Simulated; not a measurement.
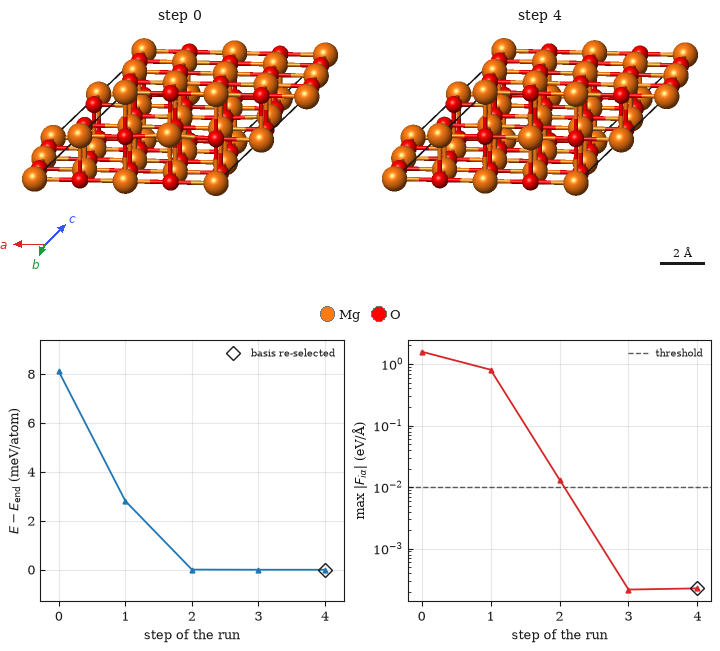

First and last geometry of a relaxation of a crystal of MgO (set up in P1), with the history of the run. A ball-and-stick model of the larger cell on standard axes (2 times the calculation's cell), seen from a free direction.

Method: DFT PBEsol, scalar-relativistic, plane waves, PAW. (plane-wave cutoff 420 eV; k-point mesh 6 × 6 × 6; occupations gaussian; smearing width 0.05 eV; no spin polarisation; cell and atoms relaxed; force threshold 0.01 eV/Å; at most 80 steps)

What do the curves and the structures tell?

It converged. A Mg atom moves most: 0.14 Å roughly along [−2 0 −3]. Largest moves by element: Mg 0.14 Å, O 0.01 Å. The cell doesn't change. Near-neighbour distances that change, for instance: Mg–O 2.242 → 2.107 Å, Mg–O 1.975 → 2.107 Å, Mg–O 2.176 → 2.107 Å, Mg–O 2.047 → 2.107 Å. Among the angles between lasting bonds that change: O–Mg–O 171.9° → 180.0°, O–Mg–O 172.7° → 180.0°, O–Mg–O 95.6° → 90.0°. Within 0.06 Å the space group is Cm at the start and Fm-3m at the end; at a tighter tolerance it can be lower. The energy falls by 8.1 meV per atom in 3 accepted moves (4 points after the start). The largest force component goes from 1.6 to 0.00023 eV/Å. Pressure: 0.32 GPa at the start and 0.00 GPa at the end. The SCF was repeated once at an unchanged geometry on a basis and grid sized afresh for the cell, which shifted the energy by less than 0.05 meV per atom at most.

The PBEsol cell relaxation behind this (16 atoms in its input) took 7 min of wall time on 2 threads of Arm Neoverse V1, with a peak memory of 1.1 GiB. Launch command: `dft run input.yaml --threads 2 --pin off --max-ram 5120MiB --backend cpu --events-out ev --progress --plain --runs-dir out`. The host was shared with other jobs. The program was a development build.
